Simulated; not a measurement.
# Al15As16: a changed input and its effect

System: Al15As16 (defect cell, 31 atoms in the cell, total charge −2).
Method of run 1: DFT PBE, scalar-relativistic, plane waves, PAW, spin-polarised.

The structure derives from a Materials Project entry. Text and figures count atoms from 1; the logs count them from 0 in places.

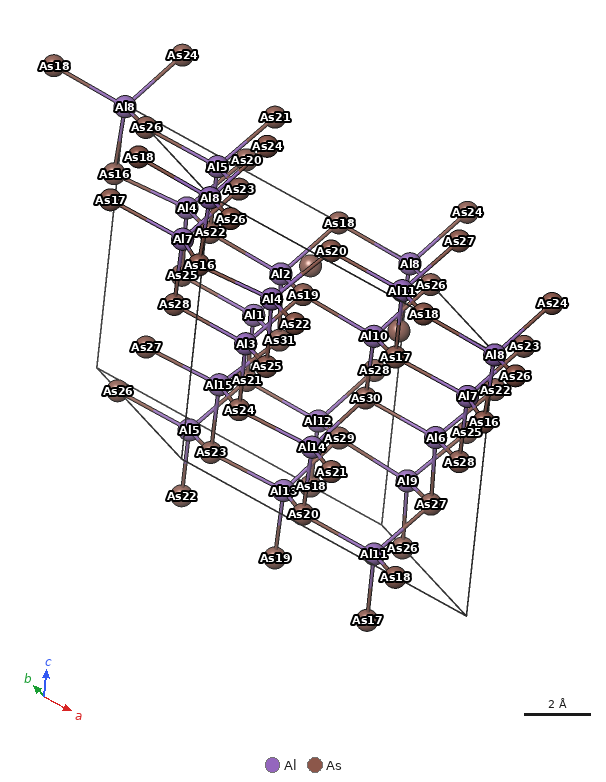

Fig. 1: The starting structure (ball-and-stick view of the cell of the calculation, seen slightly off an axis; bonded neighbours outside the cell are drawn too; atoms are numbered from 1 in the order of the input). Near neighbours in the crystal (not all of them lie inside the picture): Al has 4 As at 2.46 to 2.51 Å; As has 3 Al at 2.46 Å; As has 4 Al at 2.49 to 2.51 Å.

The input, run 1:
```yaml
crystal:
  lattice:
    - [-5.7279123196, 5.7279123196, -5.7279123196]
    - [-5.7279123196, -5.7279123196, 5.7279123196]
    - [5.7279123196, 5.7279123196, 5.7279123196]
  atoms:
    - { symbol: Al, position: [0.4985378943, -0.009231552, 0.5] }
    - { symbol: Al, position: [0.4985378943, 0.75, 0.740768448] }
    - { symbol: Al, position: [0.25, 0.25, 0.5] }
    - { symbol: Al, position: [0.2422305537, 0.0014621057, 0.7514621057] }
    - { symbol: Al, position: [0.25, 0.75, 0.0] }
    - { symbol: Al, position: [-0.009231552, 0.4985378943, 0.5] }
    - { symbol: Al, position: [0.0014621057, 0.2422305537, 0.7514621057] }
    - { symbol: Al, position: [0.0014621057, 0.0014621057, -0.0077694463] }
    - { symbol: Al, position: [-0.009231552, 0.75, 0.2485378943] }
    - { symbol: Al, position: [0.75, 0.4985378943, 0.740768448] }
    - { symbol: Al, position: [0.75, 0.25, 0.0] }
    - { symbol: Al, position: [0.75, -0.009231552, 0.2485378943] }
    - { symbol: Al, position: [0.509231552, 0.509231552, 0.0077694463] }
    - { symbol: Al, position: [0.509231552, 0.2577694463, 0.259231552] }
    - { symbol: Al, position: [0.2577694463, 0.509231552, 0.259231552] }
    - { symbol: As, position: [-0.0172265559, -0.0172265559, 0.7327734441], spin: 0.75 }
    - { symbol: As, position: [0.75, 0.2484691052, 0.7487803799] }
    - { symbol: As, position: [0.75, -0.0012196201, -0.0015308948] }
    - { symbol: As, position: [0.5012196201, 0.5012196201, 0.7496887254] }
    - { symbol: As, position: [0.5003112746, 0.2515308948, 0.0015308948] }
    - { symbol: As, position: [0.5012196201, -0.0003112746, 0.2512196201] }
    - { symbol: As, position: [0.2484691052, 0.75, 0.7487803799] }
    - { symbol: As, position: [0.2515308948, 0.5003112746, 0.0015308948] }
    - { symbol: As, position: [0.2515308948, 0.2515308948, 0.2503112746] }
    - { symbol: As, position: [0.2484691052, -0.0012196201, 0.5] }
    - { symbol: As, position: [-0.0012196201, 0.75, -0.0015308948] }
    - { symbol: As, position: [-0.0003112746, 0.5012196201, 0.2512196201] }
    - { symbol: As, position: [-0.0012196201, 0.2484691052, 0.5] }
    - { symbol: As, position: [0.75, 0.75, 0.2672265559], spin: 0.75 }
    - { symbol: As, position: [0.75, 0.5172265559, 0.5], spin: 0.75 }
    - { symbol: As, position: [0.5172265559, 0.75, 0.5], spin: 0.75 }
  host:
    lattice:
      - [0.0, 2.8639561598, 2.8639561598]
      - [2.8639561598, 0.0, 2.8639561598]
      - [2.8639561598, 2.8639561598, 0.0]
    atoms:
      - { symbol: Al, position: [0.0, 0.0, 0.0] }
      - { symbol: As, position: [0.75, 0.75, 0.75] }
total_charge: -2
basis:
  ecutwfc: 420
  xc_grid: 2
kpoints:
  mp_grid: { grid: [2, 2, 2], shift: [0.5, 0.5, 0.5] }
hamiltonian:
  xc: pbe
scf:
  occupations: { method: gaussian, width: 0.01 }
output:
  forces: true
  stress: false
  eigenvalues: true
  populations: true
  charged_corrections:
    defect_position: [0.75, 0.75, 0.5]
    epsilon: [[11.5641, 0.0, 0.0], [0.0, 11.5641, 0.0], [0.0, 0.0, 11.5641]]
  write_density: true
  write_potential: true
  elf: true
  volumetric_format: npy
magnetization:
  spin_polarized: true
relax:
  adjacent_minimum: "off"
  f_tol: 0.025
  max_steps: 45
```

Command:
```bash
dft run input.yaml --threads 4 --pin off --max-ram 6144MiB --backend cpu --events-out ev --progress --plain --runs-dir out
```

Hardware: 4 threads of Arm Neoverse V1, 24 GiB of memory available, shared host.

Output, shortened to warnings, some set-up lines, iterations and results (run 1):
```
Basis set: ecut = 420 eV, 14771 PW (Γ), exchange–correlation on 144×144×144 points (8 copies of the dense FFT grid, shifted against one another)
Symmetry: 24 space group operations
k-points: 2 of 8 (time reversal used)
Initial density: superposition of atomic densities (chi_scale 0.1, normalization cell)
[...]
SCF iter   1: F=—  HF=-85761.537144 eV  |F-HF|=—  |Δ(HF+E_count)|=         —  Δρ=2.90e-2 (↑2.90e-2 ↓2.40e-2)  dr2=8.51e0  dr2_m=2.74e0  M=1.000 μB ∫|m|=1.033 μB  β_m=0.30  …
SCF iter   2: F=—  HF=-85761.098932 eV  |F-HF|=—  |Δ(HF+E_count)|=   4.38e-1  Δρ=2.10e-2 (↑2.10e-2 ↓1.75e-2)  dr2=4.87e0  dr2_m=1.36e0  M=1.000 μB ∫|m|=1.033 μB  β_m=0.30  …
SCF iter   3: F=—  HF=-85760.321476 eV  |F-HF|=—  |Δ(HF+E_count)|=   7.77e-1  Δρ=1.03e-2 (↑9.72e-3 ↓1.03e-2)  dr2=1.07e-1  dr2_m=6.64e-1  M=1.000 μB ∫|m|=1.032 μB  β_m=0.30  …
SCF iter   4: F=—  HF=-85760.384293 eV  |F-HF|=—  |Δ(HF+E_count)|=   6.28e-2  Δρ=7.26e-3 (↑6.83e-3 ↓7.26e-3)  dr2=4.71e-2  dr2_m=3.29e-1  M=1.000 μB ∫|m|=1.033 μB  β_m=0.30  …
SCF iter   5: F=—  HF=-85760.437485 eV  |F-HF|=—  |Δ(HF+E_count)|=   5.32e-2  Δρ=4.95e-3 (↑4.80e-3 ↓4.95e-3)  dr2=7.46e-3  dr2_m=1.63e-1  M=1.000 μB ∫|m|=1.033 μB  β_m=0.30  …
[... 9 lines ...]
SCF iter   1: F=—  HF=-85760.468139 eV  |F-HF|=—  |Δ(HF+E_count)|=         —  Δρ=1.65e-6 (↑1.55e-6 ↓1.65e-6)  dr2=1.33e-7  dr2_m=2.14e-9  M=1.000 μB ∫|m|=1.038 μB  β_m=0.30  …
SCF iter   2: F=-85760.468139 eV  HF=-85760.468139 eV  |F-HF|=1.28e-7  |Δ(HF+E_count)|=   6.24e-8  Δρ=1.35e-6 (↑1.29e-6 ↓1.35e-6)  dr2=9.19e-8  dr2_m=1.18e-9  M=1.000 μB …
SCF iter   3: F=-85760.468139 eV  HF=-85760.468139 eV  |F-HF|=4.77e-9  |Δ(HF+E_count)|=   1.45e-7  Δρ=3.51e-7 (↑3.43e-7 ↓3.51e-7)  dr2=7.63e-9  dr2_m=2.15e-11  M=1.000 μB …
SCF 2 converged in 3 iterations: F = -85760.468139 eV  dr2 = 7.63e-9
relax step   2: F+E_penalty+E_count = -85760.46813902 eV  Δ(F+E_penalty+E_count) = -3.783e-8 eV  max|allowed force component| = 1.909e-2 eV/Å  Δτ_max = 0.0000 Å  (3 SCF …
SCF converged after 3 iterations
Magnetization: 1.0000 μB (144.0000 up, 143.0000 down)
Absolute magnetization: 1.0294 μB (∫|ρ↑−ρ↓|, with the PAW one-centre terms)
Spin contamination: 0.0014 ħ² per cell (⟨S²⟩ above its minimum at these occupations)
Per-site moments (μB) at R_I (Å): [(0.003525871671278561, 1.0133899720566568), (0.0035258716712786194, 1.0133899720566573), (0.003603809317529186, 1.0260266013048005), (0.0035258716712785526, 1.0133899720566562), (0.0036038093175291596, 1.0260266013048), (0.0035258716712784056, 1.0133899720566568), …
Free energy (F): -85760.468139 eV
Harris-Foulkes:  -85760.468139 eV  (|F-HF|=4.77e-9)
Internal energy: -85760.465489 eV  (E = F + TS)
E sigma→0 (E₀):  -85760.466814 eV
Entropy (-TS):   -0.002650 eV (-0.085 meV/atom)
Fermi energy:    5.897030 eV
--- Per-component energies (eV) ---
  E_band       = -4425.014980
  E_kinetic    = 2001.658444
  E_local      = -34305.983712  (includes V_loc(G=0)·N_el)
  E_nonlocal   = -10571.643683
  E_hartree    = 18256.454654
  E_xc         = -1872.143613
  E_vxc        = -1713.637589  (∫ρ·V_xc dr)
  E_paw        = -36377.439032  (= ΣΔE_a)
  E_vpaw       = 3651.685370  (= ΣTr[D̂ρ^β])
  E_aug_tail   = 0.000105  (compensation charges beyond the density's cutoff)
  E_ewald      = -22891.368653
  E_smearing   = -0.002650  (= −TS)
  E_closure    = -0.000000  (closes the sum)
  E_deformation_potential = -24.317819  (in the stress; not in F)
  Σ components = -85760.468139   (vs F -85760.468139, Δ=0.00e0)
--- Forces (eV/Å), atoms counted from 1 ---
  atom   1  Al     0.01557894    -0.01829596     0.01829596
[...]
```

For run 2 the input was changed thus:
```diff
-    - { symbol: As, position: [-0.0172265559, -0.0172265559, 0.7327734441], spin: 0.75 }
+    - { symbol: As, position: [-0.0172265559, -0.0172265559, 0.7327734441], spin: 0.5 }
-    - { symbol: As, position: [0.75, 0.75, 0.2672265559], spin: 0.75 }
-    - { symbol: As, position: [0.75, 0.5172265559, 0.5], spin: 0.75 }
-    - { symbol: As, position: [0.5172265559, 0.75, 0.5], spin: 0.75 }
+    - { symbol: As, position: [0.75, 0.75, 0.2672265559], spin: 0.5 }
+    - { symbol: As, position: [0.75, 0.5172265559, 0.5], spin: 0.5 }
+    - { symbol: As, position: [0.5172265559, 0.75, 0.5], spin: 0.5 }
-total_charge: -2
+total_charge: -3
```

How does run 2 compare with run 1?

The total energies belong to different systems, so their difference says nothing on which is more stable or more accurate. A gap of 1.59 eV opens on the mesh, where run 1 has none. The net moment of the cell goes from 1.00 to 0.00 μB. A charged cell is computed with a uniform neutralising background, so its energy and pressure depend on the cell and aren't those of a real crystal. The SCF takes 21 iterations over all geometry steps against 15. On the same kind of shared host run 2 took about 1.5 times as long.

Output, shortened to warnings, some set-up lines, iterations and results (run 2):
```
WARN: the starting moments were not kept: the SCF closed with an absolute magnetisation of 2.7e-4 μB, where they sum to 2 μB in size (4 sites). That is at most 0.1 of that sum. Measured as dr2_m measures the in/out step, that magnetisation stands 8.8e-10 eV from none, at or under the dr2_threshold of 1.6e-5 eV: it is no larger than a step whose dr2_m would equal this threshold. The system may …
Basis set: ecut = 420 eV, 14771 PW (Γ), exchange–correlation on 144×144×144 points (8 copies of the dense FFT grid, shifted against one another)
Symmetry: 24 space group operations
k-points: 2 of 8 (time reversal used)
Initial density: superposition of atomic densities (chi_scale 0.1, normalization cell)
[...]
SCF iter   1: F=—  HF=-85756.040464 eV  |F-HF|=—  |Δ(HF+E_count)|=         —  Δρ=2.58e-2 (↑2.58e-2 ↓2.05e-2)  dr2=8.87e0  dr2_m=1.24e0  M=0.000 μB ∫|m|=0.220 μB  β_m=0.30  …
SCF iter   2: F=—  HF=-85755.363792 eV  |F-HF|=—  |Δ(HF+E_count)|=   6.77e-1  Δρ=1.88e-2 (↑1.88e-2 ↓1.52e-2)  dr2=5.05e0  dr2_m=6.12e-1  M=0.000 μB ∫|m|=0.168 μB  β_m=0.30  …
SCF iter   3: F=—  HF=-85754.399827 eV  |F-HF|=—  |Δ(HF+E_count)|=   9.64e-1  Δρ=7.16e-3 (↑6.59e-3 ↓7.16e-3)  dr2=1.55e-1  dr2_m=2.99e-1  M=0.000 μB ∫|m|=0.132 μB  β_m=0.30  …
SCF iter   4: F=—  HF=-85754.425473 eV  |F-HF|=—  |Δ(HF+E_count)|=   2.56e-2  Δρ=5.00e-3 (↑4.55e-3 ↓5.00e-3)  dr2=3.64e-2  dr2_m=1.48e-1  M=0.000 μB ∫|m|=0.101 μB  β_m=0.30  …
SCF iter   5: F=—  HF=-85754.455879 eV  |F-HF|=—  |Δ(HF+E_count)|=   3.04e-2  Δρ=3.46e-3 (↑3.18e-3 ↓3.46e-3)  dr2=1.05e-2  dr2_m=7.32e-2  M=0.000 μB ∫|m|=0.078 μB  β_m=0.30  …
[... 17 lines ...]
relax step   2: F+E_penalty+E_count = -85754.51749010 eV  Δ(F+E_penalty+E_count) = -3.990e-2 eV  max|allowed force component| = 1.880e-2 eV/Å  Δτ_max = 0.0343 Å  (7 SCF …
SCF iter   1: F=—  HF=-85754.517490 eV  |F-HF|=—  |Δ(HF+E_count)|=         —  Δρ=1.47e-6 (↑1.47e-6 ↓1.45e-6)  dr2=9.54e-8  dr2_m=1.10e-10  M=0.000 μB ∫|m|=0.000 μB  β_m=0.30  …
SCF iter   2: F=-85754.517490 eV  HF=-85754.517490 eV  |F-HF|=1.46e-8  |Δ(HF+E_count)|=   6.06e-8  Δρ=1.03e-6 (↑1.03e-6 ↓1.01e-6)  dr2=4.70e-8  dr2_m=6.24e-11  M=0.000 μB …
SCF 3 converged in 2 iterations: F = -85754.517490 eV  dr2 = 4.70e-8
relax step   3: F+E_penalty+E_count = -85754.51749021 eV  Δ(F+E_penalty+E_count) = -1.073e-7 eV  max|allowed force component| = 1.880e-2 eV/Å  Δτ_max = 0.0000 Å  (2 SCF …
SCF converged after 2 iterations
Magnetization: 0.0000 μB (144.0000 up, 144.0000 down)
Absolute magnetization: 0.0000 μB (∫|ρ↑−ρ↓|, with the PAW one-centre terms)
Spin contamination: 0.0000 ħ² per cell (⟨S²⟩ above its minimum at these occupations)
Per-site moments (μB) at R_I (Å): [(-4.653323114561903e-8, 1.0085094874298892), (-4.653323104616533e-8, 1.008509487429889), (2.6095635231714148e-8, 1.0256364029814857), (-4.653323103609841e-8, 1.0085094874298892), (2.609563525139456e-8, 1.0256364029814857), (-4.653323107491383e-8, …
Free energy (F): -85754.517490 eV
Harris-Foulkes:  -85754.517490 eV  (|F-HF|=1.46e-8)
Internal energy: -85754.517490 eV  (E = F + TS)
E sigma→0 (E₀):  -85754.517490 eV
Fermi energy:    6.744849 eV
--- Per-component energies (eV) ---
  E_band       = -4409.815786
  E_kinetic    = 2012.544718
  E_local      = -34316.618792  (includes V_loc(G=0)·N_el)
  E_nonlocal   = -10571.351570
  E_hartree    = 18269.091800
  E_xc         = -1881.722061
  E_vxc        = -1726.067242  (∫ρ·V_xc dr)
  E_paw        = -36376.669002  (= ΣΔE_a)
  E_vpaw       = 3653.510260  (= ΣTr[D̂ρ^β])
  E_aug_tail   = 0.000104  (compensation charges beyond the density's cutoff)
  E_ewald      = -22889.792687
  E_smearing   = -0.000000  (= −TS)
  E_closure    = -0.000000  (closes the sum)
  E_deformation_potential = -36.476728  (in the stress; not in F)
  Σ components = -85754.517490   (vs F -85754.517490, Δ=0.00e0)
--- Forces (eV/Å), atoms counted from 1 ---
  atom   1  Al     0.01353570    -0.01800361     0.01800361
[...]
```

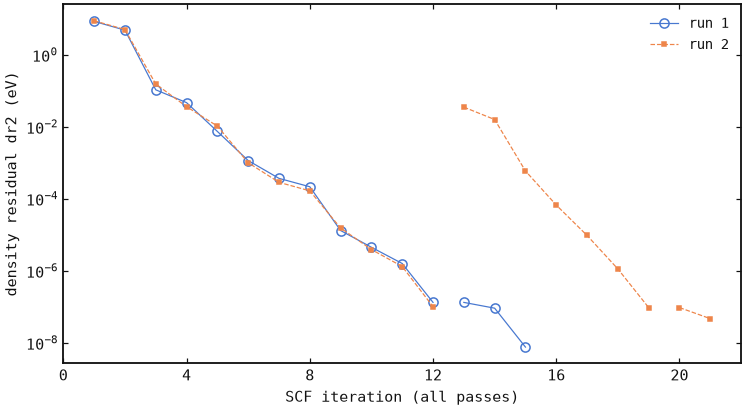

Fig. 2: Convergence of the two runs: density residual dr2 against the SCF iteration. A break in a curve parts two SCF passes. Run 1 takes 15 iterations in all, and run 2 takes 21.

The two runs side by side:

```csv
quantity,run 1,run 2
outcome,converged,converged
free energy per atom (eV),−2766.4667,−2766.2748
gap on the mesh (eV),0.00,1.59
net moment of the cell (μB),1.00,0.00
absolute moment of the cell (μB),1.03,0.00
largest force (eV/Å),0.032,0.033
SCF iterations,15,21
irreducible k-points,2,2
wall time (shared host),75 s,1.8 min
```

For run 2: Warnings: starting moments were lost or changed.
